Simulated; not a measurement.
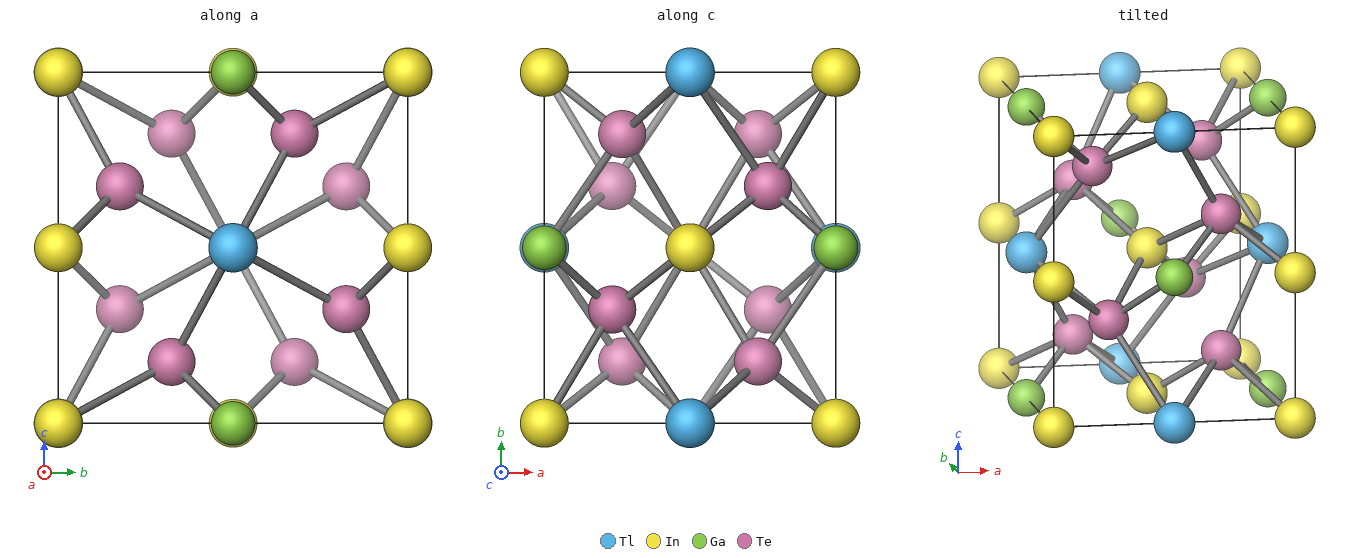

Drawn in the ball-and-stick manner and seen along the a axis, along the c axis and slightly off an axis. The frame is the conventional unit cell; atoms at its boundary are shown with their periodic copies.

Cell parameters: a = 7.01 Å, b = 8.44 Å, c = 8.48 Å, α = 90.00°, β = 90.00°, γ = 90.00°.

The bonds drawn are Ga–Te up to 3.35 Å, In–Te up to 3.64 Å, Te–Tl up to 3.68 Å (cut-off distances).

Question: What composition does the cell have?

Answer: TlIn2GaTe4. The cell holds 2 Tl, 4 In, 2 Ga, 8 Te, counting shared atoms by their share.

Question: Which of the Bravais lattices applies?

Answer: Body-centred orthorhombic.

Question: State the space group and its number.

Answer: I222 (No. 23), with Tl on 2b, In on 2c, In on 2a, Ga on 2d and Te on 8k.

Provenance: a structure listed in the Materials Project. The structure drawn was relaxed with DFT, r2SCAN+rVV10, plane waves, PAW.

Timing: the r2SCAN+rVV10 relaxation behind this (8 atoms in its input) took 2 min on 4 threads of Arm Neoverse V1, with a peak memory of 1.6 GiB. The host was shared, so the time is rough. The program was a development build.
